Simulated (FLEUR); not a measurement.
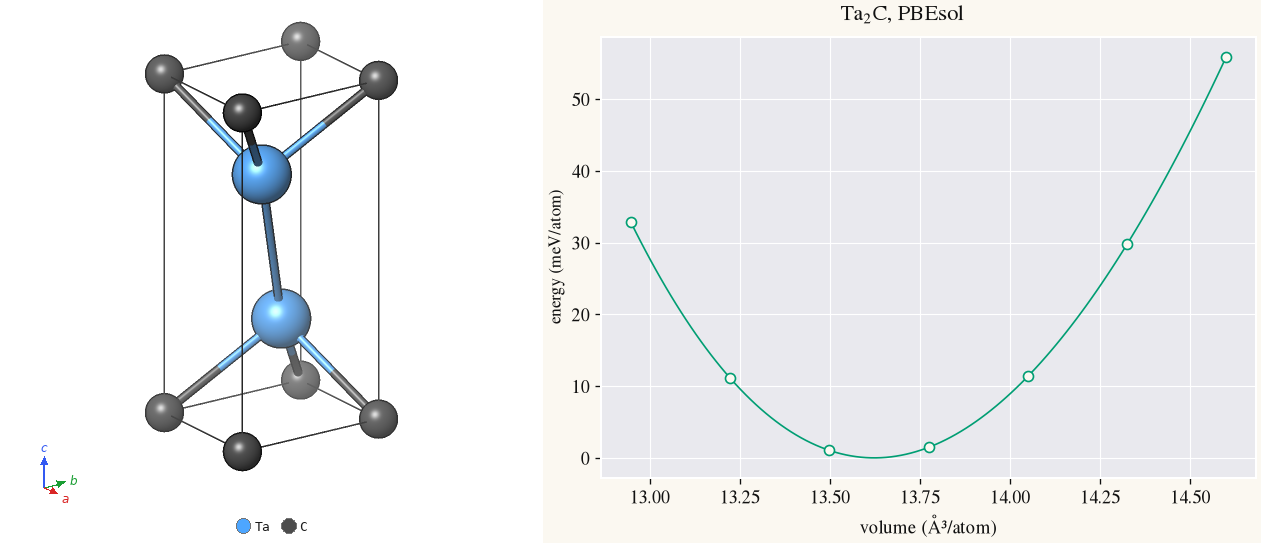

The picture above shows the energy against volume for Ta₂C, space group P-3m1 (No. 164). The conventional cell is drawn beside the plot.

Cell as given: a = 3.106 Å, b = 3.106 Å, c = 4.946 Å, α = 90.00°, β = 90.00°, γ = 120.00°; 3 atoms.

Calculation (FLEUR MaX-R8.1 (later development tree)): all-electron LAPW DFT, no spin polarisation; energies at scaled volumes of the given cell, shape and fractions fixed, counted from the fit's minimum, third-order Birch-Murnaghan fit. Level: PBEsol.

k mesh 10×10×6; occupations Fermi–Dirac; smearing width 0.05 eV; potentials all electron; program settings basis FLAPW, kmax 5.07 1/bohr.

How stiff is the solid, and where is its volume at rest?

Answer. A third-order Birch–Murnaghan fit gives V0 = 13.62 Å³/atom, B0 = 288 GPa and B′ = 4.1.

Caveats: shape and atomic fractions are frozen while scaling, which makes layered, chain and framework solids too stiff.
